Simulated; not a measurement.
System: InSe, space group C2/m, 4 atoms in the cell.

```yaml
crystal:
  lattice:
    - [5.86790, -2.05500, 0.00000]
    - [5.86790, 2.05500, 0.00000]
    - [-1.59942, 0.00000, 4.32366]
  atoms:
    - { symbol: In, position: [0.88400, 0.88400, 0.00500] }
    - { symbol: In, position: [0.11600, 0.11600, 0.99500] }
    - { symbol: Se, position: [0.66000, 0.66000, 0.64200] }
    - { symbol: Se, position: [0.34000, 0.34000, 0.35800] }
```

DFT, PBE, all-electron LAPW, scalar-relativistic, no spin polarisation, 7×7×6 k mesh, Fermi-Dirac smearing of 0.02 eV.

What does the calculation give for the electronic structure? The path is Γ–C–C2–Y2–Γ–M2–D–D2–A.

The bands leave a gap. The gap along this path is 0.94 eV and indirect, from the valence-band top between Γ and M2 to the conduction-band bottom between Y2 and Γ; the smallest direct gap is 1.42 eV, between Y2 and Γ. The top valence band spans 1.7 eV and the lowest conduction band 1.9 eV. The direct gaps are 3.92 eV at Γ, 1.48 eV at A and 2.43 eV at D2. By projected weight, the top eV of the valence band is Se (80 %) and In (20 %); the bottom eV of the conduction band is In (60 %) and Se (40 %).

The atoms aren't at rest in this cell (largest force 0.8 eV/Å), so the relaxed material can differ.

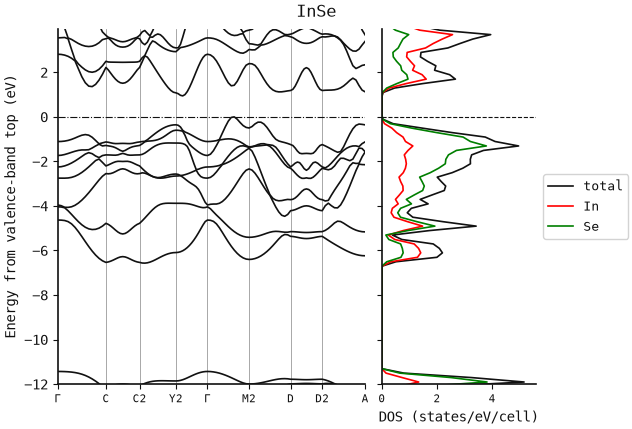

Band structure and density of states. Energies are counted from the top of the valence band. The path runs straight from each named point to the next. The partial curves are projected on atomic shells.

Timing: the run behind this (4 atoms in its input) took 1.7 min (wall time) on one thread of Intel Xeon 6975P-C (Granite Rapids), with a peak memory of 1.1 GiB. Launch command: `dft run input.yaml --threads 1 --pin off --max-ram 4096MiB --backend cpu --events-out ev --progress --plain --runs-dir out`. The host was shared with other jobs. The program was a development build.
